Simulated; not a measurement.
System: fluorite-type NiSi$_{2}$, space group Fm-3m (No. 225), 3 atoms in the primitive cell.

```
Ni Si
1.0
     0.00000    2.70300    2.70300
     2.70300    0.00000    2.70300
     2.70300    2.70300    0.00000
Ni Si
1 2
Cartesian
  0.0000 0.0000 0.0000
  4.0545 4.0545 4.0545
  1.3515 1.3515 1.3515
```

Level of theory: LDA, built-in PAW, collinear spin, ferromagnetic start that ends with little or no moment, no spin-orbit coupling, 9×9×9 k mesh, 420 eV cutoff, Fermi-Dirac smearing of 0.05 eV.

Predict the main features of the band structure. The path is Γ–X–W–K–Γ–L–U–W–L–K|U–X.

A metal: 3 bands cross the Fermi level along this path. Bands cross the Fermi level on Γ–X, X–W, K–Γ, Γ–L and U–X, and not on W–K, L–U, U–W, W–L and L–K. At Γ the nearest levels lie 0.41 eV below and 1.72 eV above the Fermi level.

The PAW data sets were made with another functional. The cell is at −4 GPa in this functional.

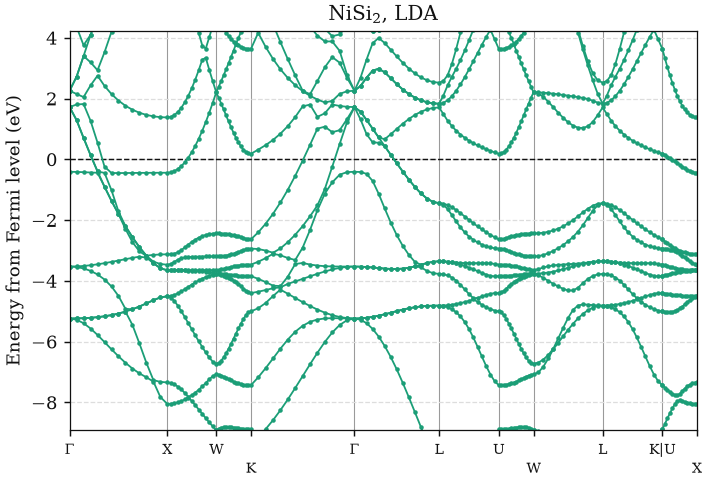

Band structure. Energies are counted from the Fermi level.

The LDA band structure behind this (3 atoms in its input) took 3 s (wall time) on 2 threads of Intel Xeon 6975P-C (Granite Rapids), with a peak memory of 0.41 GiB. The host was shared, so the time is rough. The program was a development build.
